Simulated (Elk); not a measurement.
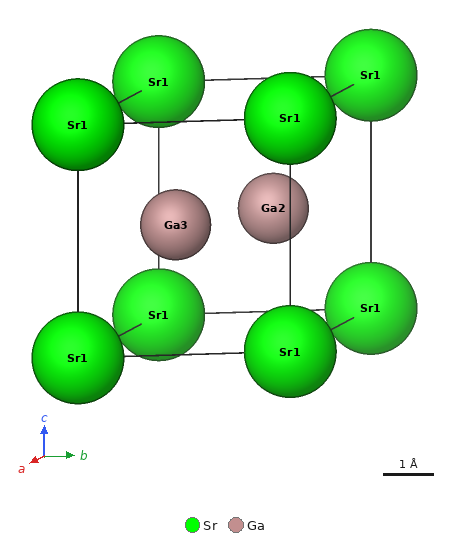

The input geometry (spheres-only view of the cell of the calculation, seen slightly off an axis; atoms are numbered from 1 in the order of the input). An atom can appear more than once, as a periodic image.

## Single-point calculation of SrGa2

The run: single-point calculation of SrGa2 (P6/mmm, 3 atoms in the cell). Method and program: DFT, PBE, all-electron APW+lo, core hole, Dirac cores, scalar-relativistic bands, no spin polarisation (Elk 11.2.3 (patched build)).

The structure derives from a Materials Project entry. It belongs to a series of runs on one base structure; here: hole of 1 electron in 3d5/2 of atom 1 (Sr).

Standard output:
```
┌─────────────────────────────────┐
│ Elk code version 11.2.3 started │
└─────────────────────────────────┘

Info(readinput): the functional depends on the density's gradient
 twice the muffin-tin radial points are taken where nrmtscf is not given

┌──────────────────┐
│ Current task : 0 │
└──────────────────┘

Warning(gndstate): core states of species 2 leak from the muffin-tin :   0.1814279380E-02

┌──────────────────┐
│ Elk code stopped │
└──────────────────┘
```

INFO.OUT (set-up, first and last loops):
```
┌─────────────────────────┐
│ Elk code version 11.2.3 │
└─────────────────────────┘

All units are atomic (Hartree, Bohr, etc.)

┌─────────────────────────────────────────────────┐
│ Ground-state run starting from atomic densities │
└─────────────────────────────────────────────────┘

Lattice vectors :
   8.140673144       0.000000000       0.000000000
  -4.070336572       7.050029747       0.000000000
   0.000000000       0.000000000       9.071713957

Reciprocal lattice vectors :
  0.7718262600      0.4456140990      -0.000000000
   0.000000000      0.8912281980       0.000000000
   0.000000000      -0.000000000      0.6926128113

Unit cell volume      :    520.6436970
Brillouin zone volume :   0.4764298788

Muffin-tin inner radius fraction :   0.1000000000E-01

Nuclei treated as point charges

Species : 1 (Sr_h1)
 parameters loaded from : Sr_h1.in
 name : strontium
 nuclear charge    :   -38.00000000
 electronic charge :    38.00000000
 atomic mass :    159721.4892
 muffin-tin radius :    2.410000000
 number of radial points in muffin-tin :    897
 inner part over the whole radius :   0.9695719228E-02
 number on inner part of muffin-tin    :    641
 approximate nuclear radius :   0.8067967193E-04
 number of mesh points to nuclear radius :    328
 atomic positions (lattice), magnetic fields (Cartesian) :
  1 :   0.00000000  0.00000000  0.00000000    0.00000000  0.00000000  0.00000000

Species : 2 (Ga)
 parameters loaded from : Ga.in
 name : gallium
 nuclear charge    :   -31.00000000
 electronic charge :    31.00000000
 atomic mass :    127097.2539
 muffin-tin radius :    2.230000000
 number of radial points in muffin-tin :    749
 inner part over the whole radius :   0.9717355048E-02
 number on inner part of muffin-tin    :    533
 approximate nuclear radius :   0.7562051033E-04
 number of mesh points to nuclear radius :    269
 atomic positions (lattice), magnetic fields (Cartesian) :
  1 :   0.33333333 -0.33333333  0.50000000    0.00000000  0.00000000  0.00000000
  2 :  -0.33333333  0.33333333  0.50000000    0.00000000  0.00000000  0.00000000

Total number of atoms per unit cell :    3
Total muffin-tin volume :    151.5364181
 ratio of muffin-tin to unit cell volume :   0.2910558967

Spin treatment :
 spin-unpolarised

Number of Bravais lattice symmetries :   24
Number of crystal symmetries         :   24
Crystal has inversion symmetry
Real symmetric eigensolver will be used

k-point grid :      7     7     6
k-point offset :    0.000000000       0.000000000       0.000000000
k-point set is reduced with full crystal symmetry group
Total number of k-points :       32

Muffin-tin radius times maximum |G+k| :    7.000000000
 using average radius
Maximum |G+k| for APW functions       :    3.056768559
Maximum (1/2)|G+k|²                   :    4.671917011
Maximum |G| for potential and density :    12.00000000
Constant for pseudocharge density :    7
 order of it for each species :   14  14
 order of it for pair densities of each species (exact exchange by exxq0 0: 14) :   11   9
Radial integration step length :    4

G-vector grid sizes :     32    32    35
Number of G-vectors :    15167

Maximum angular momentum used for
 APW functions            :    8
 outer part of muffin-tin :    6
 inner part of muffin-tin :    3

Total nuclear charge    :   -100.0000000
Total core charge       :    63.00000000
Total valence charge    :    37.00000000
Total excess charge     :    0.000000000
Total electronic charge :    100.0000000

Effective Wigner radius, rₛ :    1.075186993

Number of empty states         :     15
Total number of valence states :     34
Total number of core states    :     64

Third-order local-orbitals added for an l without core states : T
Total number of local-orbitals :     51

Exchange-correlation functional :     20     0     0
 Perdew-Burke-Ernzerhof, Phys. Rev. Lett. 77, 3865 (1996)
 gradient requirement :    1
 generalised gradient approximation (GGA)

Smearing type :    3
 Fermi-Dirac
Smearing width :   0.3000000000E-02
Effective electronic temperature (K) :    947.3250744

Mixing type :    3
 Broyden mixing, J. Phys. A: Math. Gen. 17, L317 (1984)

Kohn-Sham potential initialised from atomic data

┌──────────────────────────────┐
│ Self-consistent loop started │
└──────────────────────────────┘

┌─────────────────┐
│ Loop number : 1 │
└─────────────────┘

Energies :
 Fermi                       :     0.12327727316488
 sum of occupied eigenvalues :     -4130.1889313744
 electron kinetic            :      7233.8838117979
 core electron kinetic       :      6912.1937270186
 Coulomb                     :     -14042.137039590
 Coulomb potential           :     -11029.294491071
 nuclear-nuclear             :     -838.88620269960
 electron-nuclear            :     -15393.853054420
 Hartree                     :      2190.6022175296
 Madelung                    :     -8527.4897940546
 xc potential                :     -334.77825210173
 exchange                    :     -250.53780192238
 correlation                 :     -4.9010519050480
 electron entropic           :    -0.15872772803096E-02
 total energy                :     -7063.6936688967

Charges :
 core                        :    63.00000000
 valence                     :    37.00000000
 interstitial                :    6.138580337
 muffin-tins (core leakage)
  species : 1 (Sr_h1)
   atom 1                    :    35.48808951     (  0.3466457575E-04)
  species : 2 (Ga)
   atom 1                    :    29.18666508     (  0.1902928124E-02)
   atom 2                    :    29.18666508     (  0.1902928124E-02)
 total in muffin-tins        :    93.86141966
 total calculated charge     :    99.99626099
 total charge                :    100.0000000
 error                       :   0.3739013954E-02

┌─────────────────┐
│ Loop number : 2 │
└─────────────────┘

Energies :
 Fermi                       :     0.12409620539751
 sum of occupied eigenvalues :     -4130.1638345587
 electron kinetic            :      7233.8347175321
 core electron kinetic       :      6912.1218493459
 Coulomb                     :     -14042.195746488
 Coulomb potential           :     -11029.246440507
 nuclear-nuclear             :     -838.88620269960
 electron-nuclear            :     -15394.014119017
 Hartree                     :      2190.7045752288
 Madelung                    :     -8527.5725262346
 xc potential                :     -334.75211158383
 exchange                    :     -250.54292474814
 correlation                 :     -4.9010665695138
 electron entropic           :    -0.15749465989997E-02
 total energy                :     -7063.8065952202

Charges :
 core                        :    63.00000000
 valence                     :    37.00000000
 interstitial                :    6.137388835
 muffin-tins (core leakage)
  species : 1 (Sr_h1)
   atom 1                    :    35.48069535     (  0.3468934422E-04)
  species : 2 (Ga)
   atom 1                    :    29.19095791     (  0.1900760089E-02)
   atom 2                    :    29.19095791     (  0.1900760089E-02)
 total in muffin-tins        :    93.86261117
 total calculated charge     :    99.99626482
 total charge                :    100.0000000
 error                       :   0.3735179851E-02

RMS change in Kohn-Sham potential (target) :   0.1695782911     (  0.1000000000E-05)
Absolute change in total energy (target)   :   0.1129263235     (  0.1000000000E-04)

[... loops left out ...]

┌──────────────────┐
│ Loop number : 16 │
└──────────────────┘

Energies :
 Fermi                       :     0.20224589119755
 sum of occupied eigenvalues :     -4124.2229548483
 electron kinetic            :      7235.4925420304
 core electron kinetic       :      6911.7324837507
 Coulomb                     :     -14043.184999466
 Coulomb potential           :     -11027.152465984
 nuclear-nuclear             :     -838.88620269960
 electron-nuclear            :     -15397.924944834
 Hartree                     :      2193.6261480684
 Madelung                    :     -8529.6087664736
 xc potential                :     -332.56303089491
 exchange                    :     -250.68778154309
 correlation                 :     -4.9010484393662
 electron entropic           :    -0.11523546908100E-02
 total energy                :     -7063.2824397722

Charges :
 core                        :    63.00000000
 valence                     :    37.00000000
 interstitial                :    6.072691554
 muffin-tins (core leakage)
  species : 1 (Sr_h1)
   atom 1                    :    35.28627655     (  0.3508598828E-04)
  species : 2 (Ga)
   atom 1                    :    29.32051595     (  0.1814279375E-02)
   atom 2                    :    29.32051595     (  0.1814279375E-02)
 total in muffin-tins        :    93.92730845
 total calculated charge     :    99.99636828
 total charge                :    100.0000000
 error                       :   0.3631723270E-02

RMS change in Kohn-Sham potential (target) :   0.1103382834E-07 (  0.1000000000E-05)
Absolute change in total energy (target)   :   0.5381254596E-05 (  0.1000000000E-04)

Convergence targets achieved

┌──────────────────┐
│ Loop number : 17 │
└──────────────────┘

Energies :
 Fermi                       :     0.20224589302384
 sum of occupied eigenvalues :     -4124.2229549181
 electron kinetic            :      7235.4925419721
 core electron kinetic       :      6911.7324835933
 Coulomb                     :     -14043.184999432
 Coulomb potential           :     -11027.152465908
 nuclear-nuclear             :     -838.88620269960
 electron-nuclear            :     -15397.924944829
 Hartree                     :      2193.6261480971
 Madelung                    :     -8529.6087664776
 xc potential                :     -332.56303098181
 exchange                    :     -250.68778154392
 correlation                 :     -4.9010484388898
 electron entropic           :    -0.11523546988927E-02
 total energy                :     -7063.2824397972

Charges :
 core                        :    63.00000000
 valence                     :    37.00000000
 interstitial                :    6.072691542
 muffin-tins (core leakage)
  species : 1 (Sr_h1)
   atom 1                    :    35.28627656     (  0.3508598784E-04)
  species : 2 (Ga)
   atom 1                    :    29.32051595     (  0.1814279380E-02)
   atom 2                    :    29.32051595     (  0.1814279380E-02)
 total in muffin-tins        :    93.92730846
 total calculated charge     :    99.99636828
 total charge                :    100.0000000
 error                       :   0.3631723267E-02

┌──────────────────────────────┐
│ Self-consistent loop stopped │
└──────────────────────────────┘

Warning : core states of species 2 leak from the muffin-tin :   0.1814279380E-02

Wrote STATE.OUT
```

File EVALCORE.OUT:
```
Species :    1 (Sr_h1), atom :    1
 n =  1, l =  0, k =  1 :   -585.9668616
 n =  2, l =  0, k =  1 :   -79.83076945
 n =  2, l =  1, k =  1 :   -72.69722336
 n =  2, l =  1, k =  2 :   -70.18370389
 n =  3, l =  0, k =  1 :   -12.60105824
 n =  3, l =  1, k =  1 :   -10.01176860
 n =  3, l =  1, k =  2 :   -9.616745762
 n =  3, l =  2, k =  2 :   -5.089521670
 n =  3, l =  2, k =  3 :   -5.019199276

Species :    2 (Ga), atom :    1
 n =  1, l =  0, k =  1 :   -375.4584166
 n =  2, l =  0, k =  1 :   -45.99410795
 n =  2, l =  1, k =  1 :   -40.67057928
 n =  2, l =  1, k =  2 :   -39.65432984
 n =  3, l =  0, k =  1 :   -5.064578967
 n =  3, l =  1, k =  1 :   -3.344313743
 n =  3, l =  1, k =  2 :   -3.211042838

Species :    2 (Ga), atom :    2
 n =  1, l =  0, k =  1 :   -375.4584166
 n =  2, l =  0, k =  1 :   -45.99410795
 n =  2, l =  1, k =  1 :   -40.67057928
 n =  2, l =  1, k =  2 :   -39.65432984
 n =  3, l =  0, k =  1 :   -5.064578967
 n =  3, l =  1, k =  1 :   -3.344313743
 n =  3, l =  1, k =  2 :   -3.211042838
```

File LINENGY.OUT:
```
Species : 1 (Sr_h1), atom : 1
 APW functions :
  l = 0, energy derivative = 0 :   0.1500000000
  l = 1, energy derivative = 0 :   0.1500000000
  l = 2, energy derivative = 0 :   0.1500000000
  l = 3, energy derivative = 0 :   0.1500000000
  l = 4, energy derivative = 0 :   0.1500000000
  l = 5, energy derivative = 0 :   0.1500000000
  l = 6, energy derivative = 0 :   0.1500000000
  l = 7, energy derivative = 0 :   0.1500000000
  l = 8, energy derivative = 0 :   0.1500000000
 local-orbital functions :
  l.o. = 1, l = 0, energy derivative = 0 :   0.1500000000
  l.o. = 1, l = 0, energy derivative = 1 :   0.1500000000
  l.o. = 2, l = 1, energy derivative = 0 :   0.1500000000
  l.o. = 2, l = 1, energy derivative = 1 :   0.1500000000
  l.o. = 3, l = 0, energy derivative = 0 :   0.1500000000
  l.o. = 3, l = 0, energy derivative = 0 :   -1.333148371
  l.o. = 4, l = 1, energy derivative = 0 :   0.1500000000
  l.o. = 4, l = 1, energy derivative = 0 :  -0.5988669713
  l.o. = 5, l = 2, energy derivative = 0 :   0.3000000000
  l.o. = 5, l = 2, energy derivative = 1 :   0.3000000000

Species : 2 (Ga), atom : 1
 APW functions :
  l = 0, energy derivative = 0 :   0.1500000000
  l = 1, energy derivative = 0 :   0.1500000000
  l = 2, energy derivative = 0 :   0.1500000000
  l = 3, energy derivative = 0 :   0.1500000000
  l = 4, energy derivative = 0 :   0.1500000000
  l = 5, energy derivative = 0 :   0.1500000000
  l = 6, energy derivative = 0 :   0.1500000000
  l = 7, energy derivative = 0 :   0.1500000000
  l = 8, energy derivative = 0 :   0.1500000000
 local-orbital functions :
  l.o. = 1, l = 0, energy derivative = 0 :   0.1500000000
  l.o. = 1, l = 0, energy derivative = 1 :   0.1500000000
  l.o. = 2, l = 1, energy derivative = 0 :   0.1500000000
  l.o. = 2, l = 1, energy derivative = 1 :   0.1500000000
  l.o. = 3, l = 2, energy derivative = 0 :   0.1500000000
  l.o. = 3, l = 2, energy derivative = 1 :   0.1500000000
  l.o. = 4, l = 2, energy derivative = 0 :   0.1500000000
  l.o. = 4, l = 2, energy derivative = 0 :  -0.3225900644
  l.o. = 5, l = 2, energy derivative = 0 :   0.1500000000
  l.o. = 5, l = 2, energy derivative = 1 :   0.1500000000
  l.o. = 5, l = 2, energy derivative = 2 :   0.1500000000

Species : 2 (Ga), atom : 2
 APW functions :
  l = 0, energy derivative = 0 :   0.1500000000
  l = 1, energy derivative = 0 :   0.1500000000
  l = 2, energy derivative = 0 :   0.1500000000
  l = 3, energy derivative = 0 :   0.1500000000
  l = 4, energy derivative = 0 :   0.1500000000
  l = 5, energy derivative = 0 :   0.1500000000
  l = 6, energy derivative = 0 :   0.1500000000
  l = 7, energy derivative = 0 :   0.1500000000
  l = 8, energy derivative = 0 :   0.1500000000
 local-orbital functions :
  l.o. = 1, l = 0, energy derivative = 0 :   0.1500000000
  l.o. = 1, l = 0, energy derivative = 1 :   0.1500000000
  l.o. = 2, l = 1, energy derivative = 0 :   0.1500000000
  l.o. = 2, l = 1, energy derivative = 1 :   0.1500000000
  l.o. = 3, l = 2, energy derivative = 0 :   0.1500000000
  l.o. = 3, l = 2, energy derivative = 1 :   0.1500000000
  l.o. = 4, l = 2, energy derivative = 0 :   0.1500000000
  l.o. = 4, l = 2, energy derivative = 0 :  -0.3225900644
  l.o. = 5, l = 2, energy derivative = 0 :   0.1500000000
  l.o. = 5, l = 2, energy derivative = 1 :   0.1500000000
  l.o. = 5, l = 2, energy derivative = 2 :   0.1500000000
```

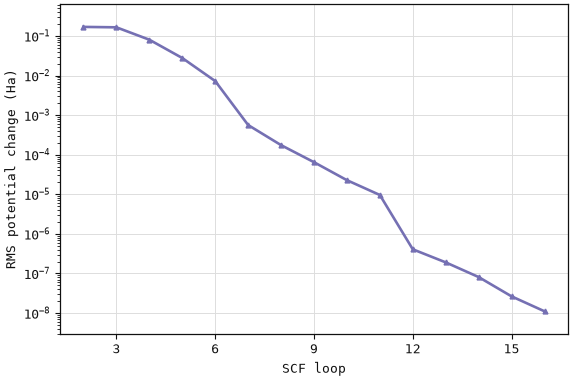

Convergence of the self-consistent field: RMS potential change against the SCF loop. The residual falls at every step.

The run was set up as follows.

Input file (elk.in):
```
tasks
  0

xctype
  20

rgkmax
  7.0

gmaxvr
  12.0

lmaxapw
  8

lmaxo
  6

lmaxi
  3

nrmtscf
  1.5

nempty
  5

epspot
  1e-06

epsengy
  1e-05

maxscl
  120

lradstp
  4

swidth
  0.003

sppath
  './'

avec
  8.14067314431 0.00000000000 0.00000000000
  -4.07033657216 7.05002974687 0.00000000000
  0.00000000000 0.00000000000 9.07171395724

atoms
  2
  'Sr_h1.in'
  1
  0.000000000000 0.000000000000 0.000000000000   0.000 0.000 0.000
  'Ga.in'
  2
  0.333333333000 0.666666667000 0.500000000000   0.000 0.000 0.000
  0.666666667000 0.333333333000 0.500000000000   0.000 0.000 0.000

ngridk
  7 7 6
```

Run as:
```bash
OMP_NUM_THREADS=1 elk
```

Results in brief:

```tsv
quantity	value
outcome	converged
space group (tolerance 0.01 Å)	P6/mmm (191)
total energy	−7063.282440 hartree
Fermi energy	0.202246 hartree
hardware	1 thread of Arm Neoverse V2, 24 GiB of memory available, shared host
wall time	21 s
peak memory	0.07 GiB
```

Warnings of the run: core states of species 2 leak from the muffin-tin.
